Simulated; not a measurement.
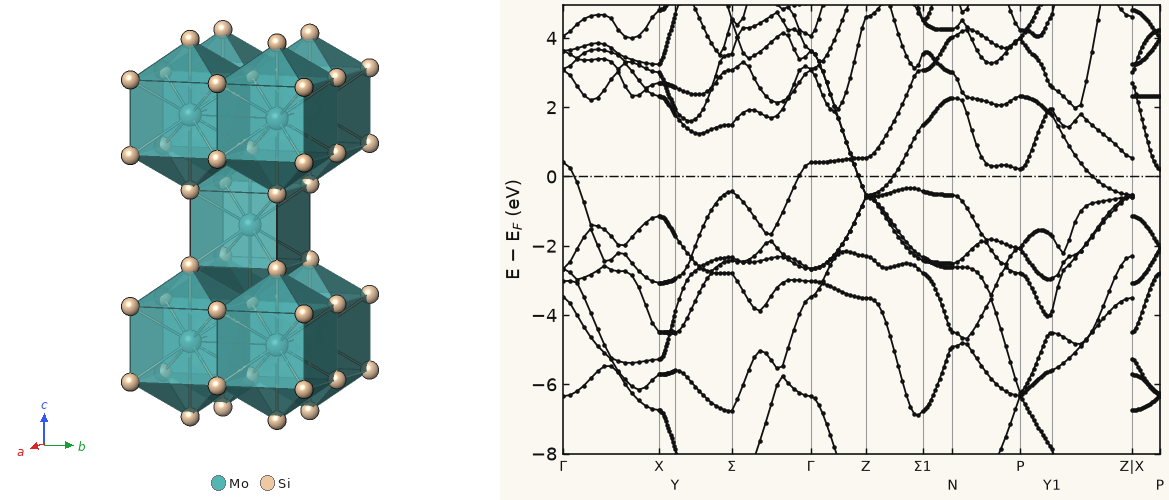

Band structure, beside the structure. Energies are counted from the Fermi level.

Structure: MoSi$_{2}$, space group I4/mmm, 3 atoms in the primitive cell; a = 3.200 Å, c = 7.861 Å (tetragonal axes).

Computed with an electronic-structure code: PBE, built-in PAW, no spin polarisation, no spin-orbit coupling, 12×12×12 k mesh, 420 eV cutoff, Fermi-Dirac smearing of 0.05 eV.

> Metal, semiconductor or insulator?

A metal: 2 bands cross the Fermi level along this path.

> Which levels at Z lie nearest to the Fermi level?

At Z the nearest levels lie 0.53 eV below and 0.54 eV above the Fermi level.

In reduced coordinates of the cell that was run, X is (0, 0, 0.5), Y is (−0.083, 0.083, 0.5), Σ is (−0.291, 0.291, 0.291), Z is (0.5, 0.5, −0.5), Σ1 is (0.291, 0.709, −0.291), N is (0, 0.5, 0), P is (0.25, 0.25, 0.25) and Y1 is (0.5, 0.5, −0.083).

The PBE band structure behind this (3 atoms in its input) took 2.4 s of wall time on 2 threads of Intel Xeon 6975P-C (Granite Rapids), with a peak memory of 0.44 GiB. The host was shared, and the program was a development build.
